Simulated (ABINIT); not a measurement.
# MnO2 (P-3m1) in ABINIT: reference runs

How does MnO2 come out in PBE? The cell is run as given.

Program: ABINIT 10.8.3 (patched build). These are calculated values, not measurements. Logs are shortened: lines on timing, memory, paths and dates and some standing lists are left out, and cuts for length are marked. The log counts tension as positive stress, the text compression.

## Step 1: The crystal as given

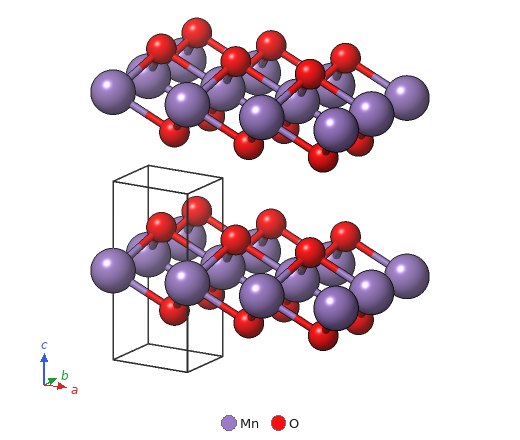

The structure, seen slightly off an axis (manganese light purple, oxygen red).

Measurements of this composition are mostly on another form, of space group No. 136.

## Step 2: Single point, PBE, collinear spin, ferromagnetic start

run.abi

```
pp_dirpath "./"
pseudos "Mn.GGA_PBE-JTH.xml, O.GGA_PBE-JTH.xml"

acell 3*1.0
rprim
     5.3981504145     0.0000000000     0.0000000000
    -2.6990752073     4.6749353926     0.0000000000
     0.0000000000     0.0000000000     8.6953367683
ntypat 2
znucl 25 8
natom 3
typat 1 2 2
xcart
     0.0000000000     0.0000000000     2.3006870294
    -0.0000000001     1.6492461815     3.2499163096
     1.4282890903     0.8246230907     1.3514577493 Angstrom

ecut 26.0
pawecutdg 48.0

kptopt 1
ngkpt 11 11 6
nshiftk 1
shiftk 0.0 0.0 0.0

ixc 11

nband 19
occopt 3
tsmear 0.05 eV

nsppol 2
spinat
     0.0000000000     0.0000000000     4.0000000000
     0.0000000000     0.0000000000     0.0000000000
     0.0000000000     0.0000000000     0.0000000000

nstep 100
tolvrs 1.0e-9

iomode 3
prtwf 0
prtden 0
prteig 0
prtebands 0
enunit 1
```

Potentials or basis: JTH PAW PBE v2.0.

Run with:

```
$ abinit run.abi > log 2>&1
```

run.abo:

```text
.Version 10.8.3 of ABINIT
 Symmetries : space group P-3 m 1 (#164); Bravais hP (primitive hexag.)
================================================================================
 Values of the parameters that define the memory need of the present run
     intxc =       0    ionmov =       0      iscf =      17    lmnmax =      18
     lnmax =       6     mgfft =      40  mpssoang =       3    mqgrid =    3001
     natom =       3  nloc_mem =       2    nspden =       2   nspinor =       1
    nsppol =       2      nsym =      12    n1xccc =       1    ntypat =       2
    occopt =       3   xclevel =       2
       mpw =        1404          nfft =       29160          nkpt =          84
 PAW method is used; the additional fine FFT grid is defined by:
   mgfftf=        60    nfftf =     77760
================================================================================
================================================================================

--------------------------------------------------------------------------------
------------- Echo of variables that govern the present computation ------------
--------------------------------------------------------------------------------
 -outvars: echo values of preprocessed input variables --------
            acell      1.0000000000E+00  1.0000000000E+00  1.0000000000E+00 Bohr
              amu      5.49380500E+01  1.59994000E+01
             ecut      2.60000000E+01 Hartree
           enunit           1
                       outvar_i_n : Printing only first  50 k-points.
              ixc          11
                       outvar_i_n : Printing only first  50 k-points.
         kptrlatt       11    0    0      0   11    0      0    0    6
          kptrlen      5.21720206E+01
            natom           3
            nband          19
            ngfft          27      27      40
          ngfftdg          36      36      60
             nkpt          84
           nspden           2
           nsppol           2
            nstep         100
             nsym          12
           ntypat           2
                       prtocc : prtvol=0, do not print more k-points.
                       1.000000  1.000000  1.000000  1.000000  1.000000  1.000000
                       1.000000  1.000000  1.000000  1.000000  1.000000  1.000000
                       1.000000  1.000000  0.000000  0.000000  0.000000  0.000000
                       0.000000
                       1.000000  1.000000  1.000000  1.000000  1.000000  1.000000
                       1.000000  1.000000  1.000000  1.000000  1.000000  1.000000
                       1.000000  1.000000  0.000000  0.000000  0.000000  0.000000
                       0.000000
                       1.000000  1.000000  1.000000  1.000000  1.000000  1.000000
                       1.000000  1.000000  1.000000  1.000000  1.000000  1.000000
                       1.000000  1.000000  0.000000  0.000000  0.000000  0.000000
                       0.000000
                       1.000000  1.000000  1.000000  1.000000  1.000000  1.000000
                       1.000000  1.000000  1.000000  1.000000  1.000000  1.000000
                       1.000000  1.000000  0.000000  0.000000  0.000000  0.000000
                       0.000000
                       1.000000  1.000000  1.000000  1.000000  1.000000  1.000000
[... 168 lines left out ...]
                       1.000000  1.000000  1.000000  1.000000  1.000000  1.000000
                       1.000000  0.000000  0.000000  0.000000  0.000000  0.000000
                       0.000000
                       1.000000  1.000000  1.000000  1.000000  1.000000  1.000000
                       1.000000  1.000000  1.000000  1.000000  1.000000  1.000000
                       1.000000  0.000000  0.000000  0.000000  0.000000  0.000000
                       0.000000
                       1.000000  1.000000  1.000000  1.000000  1.000000  1.000000
                       1.000000  1.000000  1.000000  1.000000  1.000000  1.000000
                       1.000000  0.000000  0.000000  0.000000  0.000000  0.000000
                       0.000000
                       1.000000  1.000000  1.000000  1.000000  1.000000  1.000000
                       1.000000  1.000000  1.000000  1.000000  1.000000  1.000000
                       1.000000  0.000000  0.000000  0.000000  0.000000  0.000000
                       0.000000
                       prtocc : prtvol=0, do not print more k-points.
           occopt           3
        pawecutdg      4.80000000E+01 Hartree
         pawxcdev           0
           prtden           0
        prtebands           0
           prteig           0
            prtwf           0
            rprim      5.3981504145E+00  0.0000000000E+00  0.0000000000E+00
                      -2.6990752073E+00  4.6749353926E+00  0.0000000000E+00
[... 138 lines left out ...]
- [ -2.66031389E-27,   1.84311953E-27,   5.77865744E-03, ]
- [  2.12825111E-27,  -9.21559764E-28,  -5.77865744E-03, ]
force_length_stats: {min:   2.89120579E-19, max:   5.77865744E-03, mean:   3.85243829E-03, }
...

 Integrated electronic and magnetization densities in atomic spheres:
 ------------------------------------------------------------------------------------------------------------
 Radius=ratsph(iatom), smearing ratsm=  0.0000. Diff(up-dn)=approximate z local magnetic moment.
    Atom    Radius    up_density   dn_density  Total(up+dn)  Diff(up-dn)
    1 Mn   2.11192     8.035094     5.247819     13.282913     2.787274
    2  O   1.41465     2.287524     2.242080      4.529604     0.045444
    3  O   1.41465     2.287524     2.242080      4.529604     0.045444
 ------------------------------------------------------------------------------------------------------------
  Sum:                12.610142     9.731979     22.342121     2.878163
 Total magnetization (from the atomic spheres):                2.878163
 Total magnetization (exact up - dn):                          2.999985

================================================================================

 ----iterations are completed or convergence reached----

 Mean square residual over all n,k,spin=   27.250E-09; max=  39.753E-06
 reduced coordinates (array xred) for    3 atoms
       0.000000000000      0.000000000000      0.500000000327
       0.333333333333      0.666666666667      0.706292570468
       0.666666666667      0.333333333333      0.293707430186
 rms dE/dt=  2.3687E-02; max dE/dt=  5.0247E-02; dE/dt below (all hartree)
    1       0.000000000000      0.000000000000      0.000000000000
    2       0.000000000000     -0.000000000000     -0.050247372516
    3      -0.000000000000      0.000000000000      0.050247372516

 cartesian coordinates (angstrom) at end:
    1      0.00000000000000     0.00000000000000     2.30068702940000
    2     -0.00000000001764     1.64924618035299     3.24991630955000
    3      1.42828908921220     0.82462309017650     1.35145774925000

 cartesian forces (hartree/bohr) at end:
    1      0.00000000000000    -0.00000000000000    -0.00000000000000
    2     -0.00000000000000     0.00000000000000     0.00577865744074
    3      0.00000000000000    -0.00000000000000    -0.00577865744074
 frms,max,avg= 2.7240852E-03 5.7786574E-03   0.000E+00  0.000E+00  0.000E+00 h/b

 cartesian forces (eV/Angstrom) at end:
    1      0.00000000000000    -0.00000000000000    -0.00000000000000
    2     -0.00000000000000     0.00000000000000     0.29715051304197
    3      0.00000000000000    -0.00000000000000    -0.29715051304197
 frms,max,avg= 1.4007810E-01 2.9715051E-01   0.000E+00  0.000E+00  0.000E+00 e/A
 length scales=  1.000000000000  1.000000000000  1.000000000000 bohr
              =  0.529177210544  0.529177210544  0.529177210544 angstroms
 Fermi (or HOMO) energy (eV) =   4.00129   Average Vxc (eV)= -10.51954
 Eigenvalues (   eV  ) for nkpt=  84  k points, SPIN UP:
 kpt#   1, nband= 19, wtk=  0.00138, kpt=  0.0000  0.0000  0.0000 (reduced coord)
 -78.06098  -46.70547  -46.70000  -46.70000  -16.09861  -13.77606   -2.76630   -2.36681
  -2.36681    1.16836    1.16836    2.14375    2.14375    2.38923    3.19681    6.47152
   6.47152   10.67886   13.92874
 prteigrs : prtvol=0 or 1, do not print more k-points.

 Eigenvalues (   eV  ) for nkpt=  84  k points, SPIN DOWN:
 kpt#   1, nband= 19, wtk=  0.00138, kpt=  0.0000  0.0000  0.0000 (reduced coord)
 -74.86476  -43.63259  -43.63259  -43.46715  -15.94291  -13.66359   -1.90768   -1.50175
  -1.50175    2.20770    2.20770    2.56350    4.40880    4.40880    6.01704    7.77139
   7.77139   11.07337   14.46496
 prteigrs : prtvol=0 or 1, do not print more k-points.

--- !EnergyTerms
iteration_state     : {dtset: 1, }
comment             : Components of total free energy in Hartree
kinetic             :  2.77479539945373E+01
hartree             :  4.75921327584363E+01
xc                  : -9.64994728777339E+00
Ewald energy        : -7.49498769286594E+01
psp_core            :  4.80174720632148E+00
local_psp           : -1.26661366788133E+02
PAW spherical_terms : -6.02404257224887E+00
internal            : -1.37143399617519E+02
'-kT*entropy'       : -2.27180855684243E-07
total_energy        : -1.37143399844700E+02
total_energy_eV     : -3.73186202426115E+03
...

--- !EnergyTermsDC
iteration_state     : {dtset: 1, }
comment             : '"Double-counting" decomposition of free energy'
band_energy         : -1.76481482354349E+01
Ewald energy        : -7.49498769286594E+01
psp_core            :  4.80174720632148E+00
xc_dc               : -4.46940756645014E+01
PAW spherical_terms : -4.65304756007235E+00
internal            : -1.37143401182346E+02
'-kT*entropy'       : -2.27180855684243E-07
total_energy_dc     : -1.37143401409527E+02
total_energy_dc_eV  : -3.73186206684226E+03
...

--- !EnergyTermsWithPAWCore
iteration_state     : {dtset: 1, }
comment             : 'Components of total free energy, including PAW core contributions'
Total energy        : -1.30918734882811E+03
Total energy DC     : -1.30918735039294E+03
Total energy (eV)   : -3.56248026173137E+04
Total energy DC (eV): -3.56248026598948E+04
...

 Cartesian components of stress tensor (hartree/bohr^3)
  sigma(1 1)= -2.01070881E-04  sigma(3 2)=  0.00000000E+00
  sigma(2 2)= -2.01070883E-04  sigma(3 1)=  0.00000000E+00
  sigma(3 3)= -1.52508669E-04  sigma(2 1)=  2.31890468E-13

-Cartesian components of stress tensor (GPa)         [Pressure=  5.4395E+00 GPa]
- sigma(1 1)= -5.91570957E+00  sigma(3 2)=  0.00000000E+00
- sigma(2 2)= -5.91570962E+00  sigma(3 1)=  0.00000000E+00
- sigma(3 3)= -4.48695994E+00  sigma(2 1)=  6.82245311E-09

== END DATASET(S) ==============================================================
================================================================================

 -outvars: echo values of variables after computation  --------
            acell      1.0000000000E+00  1.0000000000E+00  1.0000000000E+00 Bohr
           etotal     -1.3714340141E+02
            fcart      5.3206277783E-28 -9.2155976398E-28 -2.8912057933E-19
                      -2.6603138892E-27  1.8431195279E-27  5.7786574407E-03
                       2.1282511113E-27 -9.2155976396E-28 -5.7786574407E-03
            rprim      5.3981504145E+00  0.0000000000E+00  0.0000000000E+00
                      -2.6990752073E+00  4.6749353926E+00  0.0000000000E+00
                       0.0000000000E+00  0.0000000000E+00  8.6953367683E+00
           strten     -2.0107088128E-04 -2.0107088307E-04 -1.5250866856E-04
                       0.0000000000E+00  0.0000000000E+00  2.3189046788E-13
           xangst      0.0000000000E+00  0.0000000000E+00  2.3006870294E+00
                      -1.7639255501E-11  1.6492461804E+00  3.2499163095E+00
                       1.4282890892E+00  8.2462309018E-01  1.3514577492E+00
             xred      0.0000000000E+00  0.0000000000E+00  5.0000000033E-01
                       3.3333333333E-01  6.6666666667E-01  7.0629257047E-01
                       6.6666666667E-01  3.3333333333E-01  2.9370743019E-01
 Calculation completed.
```

Wall time 5.8 min (1 thread of Arm Neoverse N1, shared host); peak memory 0.23 GiB.

What came out:

```
Free energy                                           : -3731.8621 eV
Pressure                                              : 5.4 GPa
Largest force                                         : 0.297 eV/Å
Band gap on the k mesh                                : 0.83 eV, indirect (least direct gap 0.89 eV)
Net moment                                            : 3.00 μB per cell
Site moments                                          : Mn +2.79; O +0.05 μB
Valence electrons inside the program's atomic spheres : Mn 13.28; O 4.53
```

Forces on the atoms (eV/Å):
```
Mn   0.000  0.000  0.000
O    0.000  0.000  0.297
O    0.000  0.000 -0.297
```

Stress tensor (GPa, compression positive):
```
5.92 0.00 0.00
0.00 5.92 0.00
0.00 0.00 4.49
```

Levels at points of the mesh, in eV from the valence-band top:
Spin up:
```tsv
k point	band 13	band 14	band 15	band 16	band 17	band 18
(0.00, 0.00, 0.00)	-1.43	-1.18	-0.37	2.90	2.90	7.11
(0.00, 0.00, 0.50)	-1.47	-1.47	-0.06	2.95	2.95	9.20
```
Spin down:
```csv
k point,band 9,band 10,band 11,band 12,band 13,band 14,band 15,band 16
"(0.00, 0.00, 0.00)",-5.07,-1.36,-1.36,-1.01,0.84,0.84,2.45,4.20
"(0.00, 0.00, 0.50)",-4.59,-2.34,-1.41,-1.41,0.83,0.83,2.58,4.25
```

Caveat: an odd mesh through Γ misses points on the zone boundary, where band edges often lie; a cell with one magnetic atom can't hold antiferromagnetic order, which such compounds often take.
